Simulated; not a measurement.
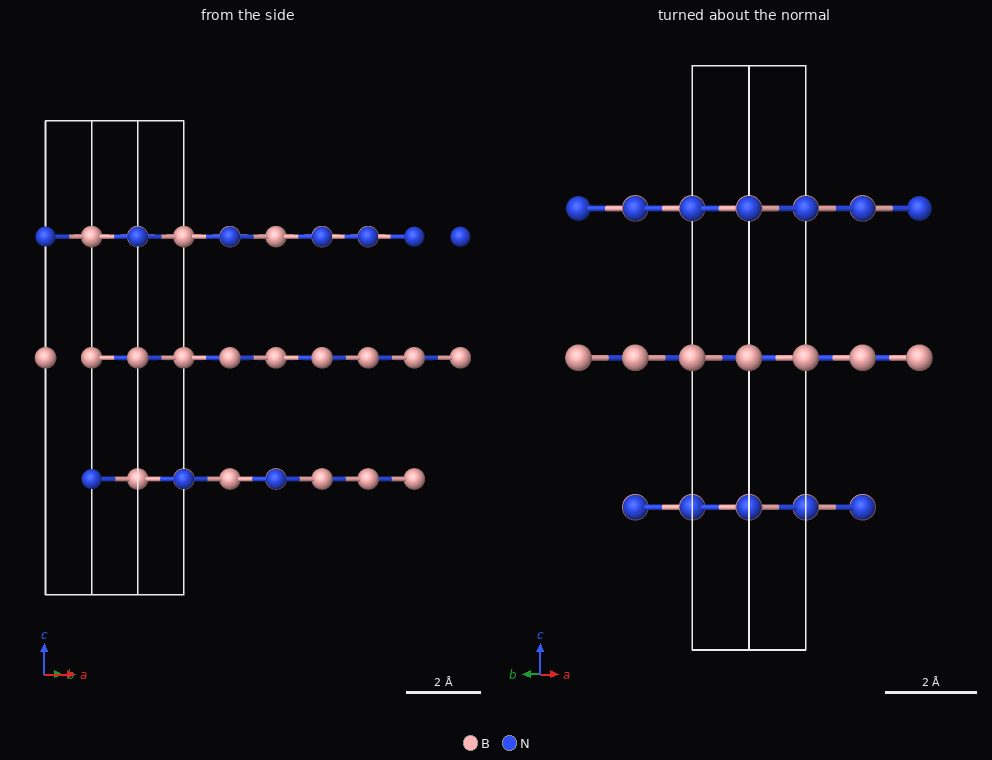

A ball-and-stick picture of a periodic slab, seen from the side and turned about the normal. The surface normal points up in side views; the box is the simulation cell. 3×3 cells are drawn in the plane, with atoms at the edges repeated.

The cell holds 3 B, 3 N.

Q: Give the termination of both faces.

A: The top face ends in B and N, the bottom face in B and N. The two faces are alike.

Q: Read the thickness off the scale bar.

A: About 7 Å from the lowest to the highest atom, with about 6 Å of vacuum to the next image.

Q: What is the stacking of atomic planes, top to bottom?

A: Three planes: BN / BN / BN.

Q: How are the atoms coordinated and connected?

A: The neighbours of B are three N in a trigonal planar arrangement at about 1.4 Å. N is linked to three B in a trigonal planar arrangement at about 1.4 Å. The bonds build BN layers parallel to the surface.

The starting point was a structure listed in the Materials Project. The cell was then strained or its atoms displaced on purpose. It was run through an electronic-structure code as a DFT input.

Time and hardware: the PBE+D3(BJ) single point behind this (6 atoms in its input) needed 0.72 s on 2 threads of AMD EPYC 9B45 (Zen 5), with a peak memory of 0.4 GiB. The host was shared with other jobs. The program was a development build.
